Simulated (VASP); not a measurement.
This input was run:

INCAR:
```
SYSTEM = Al2O3
PREC = Accurate
ENCUT = 520
EDIFF = 1E-6
ISMEAR = -1
SIGMA = 0.05
LREAL = .False.
LASPH = .True.
NELM = 80
ALGO = Fast
ISIF = 2
LWAVE = .False.
LCHARG = .False.
GGA = AM
NBANDS = 35
```

KPOINTS:
```
regular mesh
0
Gamma
  7 7 7
  0 0 0
```

POSCAR:
```
Al2O3
1.0
    2.3802500000      1.3742379782      4.3318666667
   -2.3802500000      1.3742379782      4.3318666667
    0.0000000000     -2.7484759565      4.3318666667
Al O
4 6
Direct
    0.8521600000      0.8521600000      0.8521600000
    0.6478400000      0.6478400000      0.6478400000
    0.1478400000      0.1478400000      0.1478400000
    0.3521600000      0.3521600000      0.3521600000
    0.0566800000      0.7500000000      0.4433200000
    0.7500000000      0.4433200000      0.0566800000
    0.4433200000      0.0566800000      0.7500000000
    0.9433200000      0.2500000000      0.5566800000
    0.2500000000      0.5566800000      0.9433200000
    0.5566800000      0.9433200000      0.2500000000
```

KPOINTS_OPT:
```
path GLB1,BZGX,QFP1Z,LP
20
line-mode
reciprocal
 0.0000000000  0.0000000000  0.0000000000  G
 0.5000000000  0.0000000000  0.0000000000  L

 0.5000000000  0.0000000000  0.0000000000  L
 0.5000000000  0.2337604794 -0.2337604794  B1

 0.7662395206  0.5000000000  0.2337604794  B
 0.5000000000  0.5000000000  0.5000000000  Z

 0.5000000000  0.5000000000  0.5000000000  Z
 0.0000000000  0.0000000000  0.0000000000  G

 0.0000000000  0.0000000000  0.0000000000  G
 0.3668802397  0.0000000000 -0.3668802397  X

 0.6331197603  0.3668802397  0.0000000000  Q
 0.5000000000  0.5000000000  0.0000000000  F

 0.5000000000  0.5000000000  0.0000000000  F
 0.6331197603  0.6331197603  0.2337604794  P1

 0.6331197603  0.6331197603  0.2337604794  P1
 0.5000000000  0.5000000000  0.5000000000  Z

 0.5000000000  0.0000000000  0.0000000000  L
 0.7662395206  0.3668802397  0.3668802397  P
```

System: corundum-type Al$_{2}$O$_{3}$, space group R-3c, 10 atoms in the primitive cell.

VASP; AM05, VASP PAW PBE potentials, release 64 (Al, O), no spin polarisation, no spin-orbit coupling, 7×7×7 k mesh, 520 eV cutoff.

What will the band structure and density of states look like? The path is Γ–L–B1|B–Z–Γ–X|Q–F–P1–Z|L–P.

The bands leave a gap. The gap along this path is 6.22 eV and direct: both edges lie at Γ. The top valence level at Γ is a single band, not degenerate (spin aside). The next level lies only 0.04 eV lower. The direct gaps are 9.02 eV at Z and 6.22 eV at Γ.

The PAW data sets were made with another functional. LDA, GGA and most meta-GGA functionals understate gaps. In reduced coordinates of the cell that was run, L is (0.5, 0, 0), B1 is (0.5, 0.234, −0.234), B is (0.766, 0.5, 0.234), Z is (0.5, 0.5, 0.5), X is (0.367, 0, −0.367), Q is (0.633, 0.367, 0), F is (0.5, 0.5, 0), P1 is (0.633, 0.633, 0.234) and P is (0.766, 0.367, 0.367).

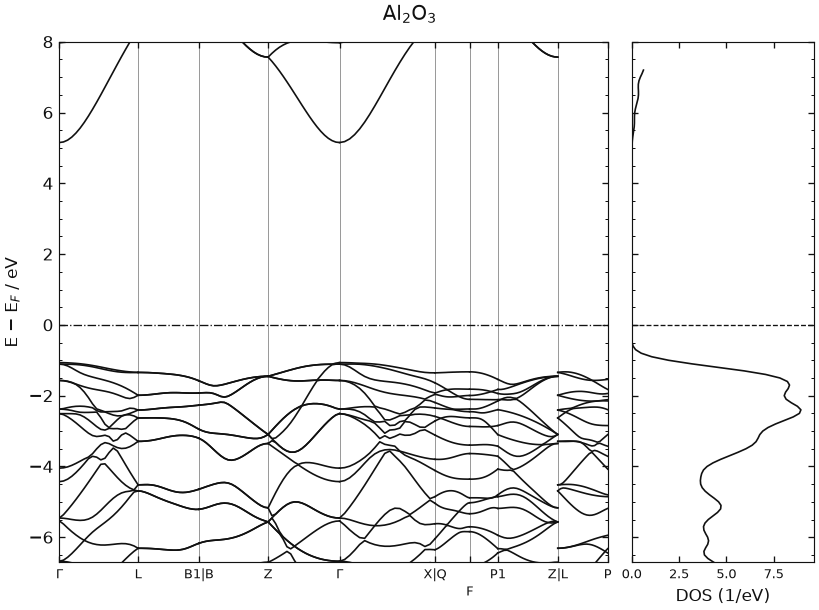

Band structure and density of states. Energies are counted from the Fermi level. The DOS curve is built from the levels of the k mesh with Gaussians 0.55 eV wide, which also blur the band edges; ripples of that width can come from the mesh.

Time and hardware: the AM05 band structure behind this (10 atoms in its input) needed 9 min of wall time on one MPI rank of Intel Xeon 6975P-C (Granite Rapids). Launch command: `mpirun -np 1 vasp_std > vasp.out`. The host was shared with other jobs, which can slow a run.
